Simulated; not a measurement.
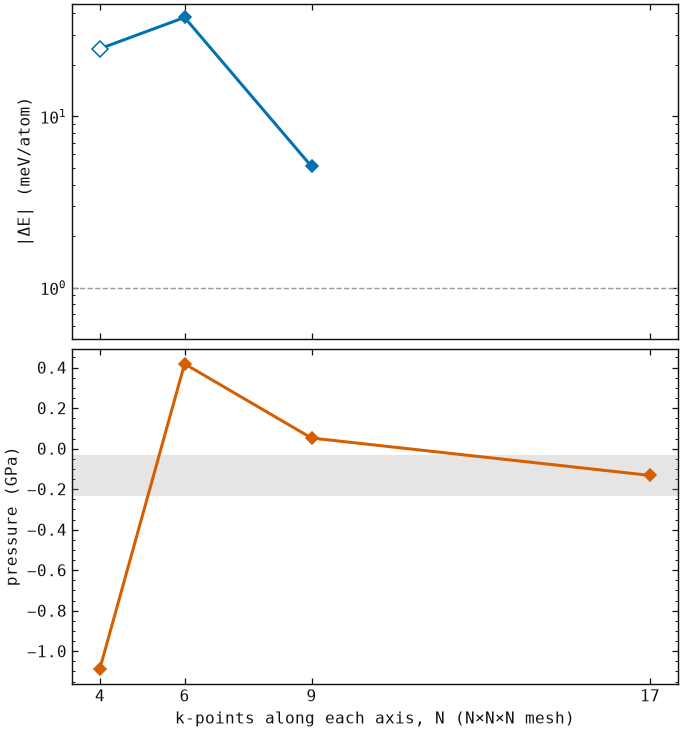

One cell, run at 4 values of the k-point mesh.
- system: ZnAg (Pm-3m, 2 atoms in the cell)
- method: unnamed code, DFT, r2SCAN, all-electron LAPW, scalar-relativistic; cutoff 304.82 eV, Fermi–Dirac smearing of 0.05 eV
ΔE is the free energy less its value at the densest setting, 17×17×17.
Dashed lines or grey bands mark the tolerance: 1 meV/atom and 0.1 GPa.
On logarithmic panels, open markers lie below the reference value and filled ones above.

Q: What is enough for the free energy to 1 meV/atom?

A: The free energy at the last setting but one, 9×9×9, is still more than 1 meV/atom from the densest setting's value, so the scan doesn't show it converged. It is off by 25 meV/atom at 4×4×4, 38 meV/atom at 6×6×6 and 5.1 meV/atom at 9×9×9.

Q: How does the pressure behave (tolerance 0.1 GPa)?

A: The pressure at the last setting but one, 9×9×9, is still more than 0.1 GPa from the densest setting's value, so the scan doesn't show it converged. It is −1.09 GPa at 4×4×4, 0.42 GPa at 6×6×6, 0.05 GPa at 9×9×9 and −0.13 GPa at 17×17×17.

Time and hardware: 4 timed runs behind this (inputs of 2 atoms) took 7.1 to 39 s of wall time each, on one thread (processor not recorded). The program was a development build.
